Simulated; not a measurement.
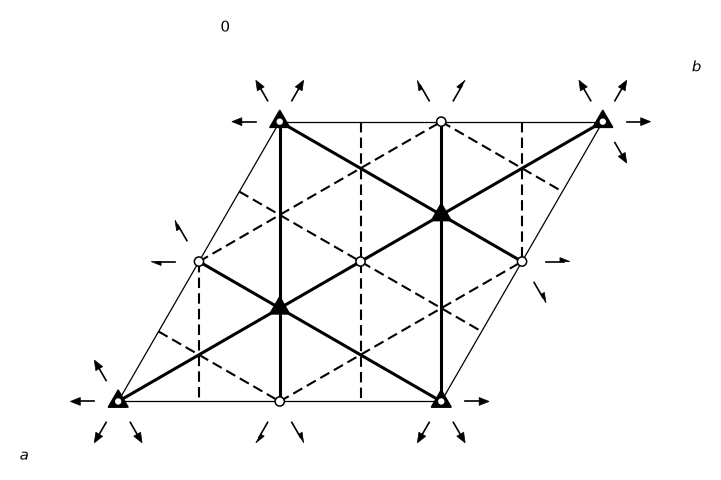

Symmetry elements of a space group, projected down c, computed from the operations of a computed or model structure of composition CoO2.

Symbols follow the International Tables: origin at the upper left, the third axis towards the viewer; heavy, dashed, dotted, dash-dotted and dash-dot-dot lines are mirror, in-plane glide, out-of-plane glide, diagonal (n; with arrows d) and double (e) glide planes seen edge on; arrows at the rim are 2 (full head) and 2₁ (half head) axes in the plane; the corner sign is a plane parallel to the page; fractions are heights. Handed screw axes carry their printed symbol instead of tails.

Q: Which space group is it?

A: P-3m1 (No. 164); primitive trigonal (hexagonal lattice), point group -3m, 12 general positions a cell.

Q: List the elements shown.

A: −3 axes along c at (0, 0); 3 axes along c at (1/3, 2/3), (2/3, 1/3); inversion centres at (0, 0), (0, 1/2), (1/2, 0), (1/2, 1/2); mirror planes holding c and [1 2 0] or [2 1 0] or [−1 1 0]; in-plane glide planes holding c and [1 2 0] or [2 1 0] or [−1 1 0]; 2 axes along [1 1 0] at height 0; 2 axes along a at height 0; 2 axes along b at height 0; 2₁ axes along [1 1 0] at height 0; 2₁ axes along a at height 0; 2₁ axes along b at height 0. Heights repeat every half period; positions are (a, b) fractions, modulo 1.

Timing: the run behind this (3 atoms in its input) took 5.1 min on one thread of Arm Neoverse V2. Launch command: `dft run input.yaml --threads 1 --pin off --max-ram 6144MiB --backend cpu --events-out ev --progress --plain --runs-dir out`. The host was shared with other jobs. The program was a development build.
